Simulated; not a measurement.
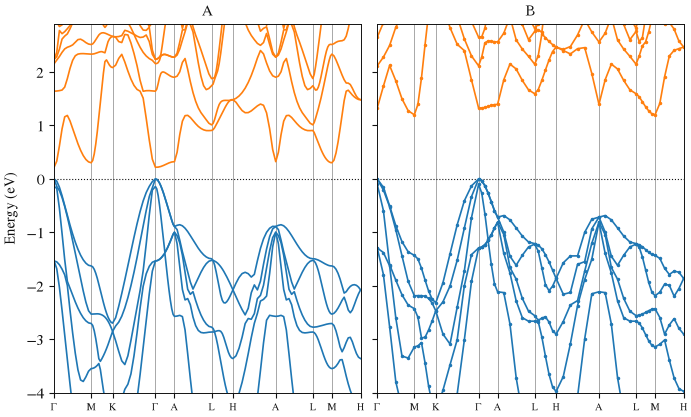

Band structures of two compounds with space group P-3m1 and 5 atoms in the cell that differ in one element, each in its own cell. Zero is the valence-band top, or the Fermi level for a metal. Level of theory: DFT with r2SCAN, PAW plane waves, no spin polarisation.

> Which panel is which compound? They are CaZn₂P₂ and CaZn₂Sb₂.

A is CaZn₂Sb₂; B is CaZn₂P₂. Gaps along the path: CaZn₂P₂ 1.20 eV (indirect), at 19.9 Å³ per atom; CaZn₂Sb₂ 0.22 eV (direct), at 24.6 Å³ per atom. Going from P to the heavier Sb narrows the gap by 0.98 eV.

CaZn₂Sb₂: the structure was built from a prototype or by substitution, so it need not be a known phase. Spin-orbit coupling is left out, which matters for Sb.

Cost: of two timed runs behind this (inputs of 5 atoms), the shorter needed 55 s of wall time and the longer 99 s, on one thread of Arm Neoverse V1 (where recorded). Some hosts were shared, so the times are rough. The program was a development build.
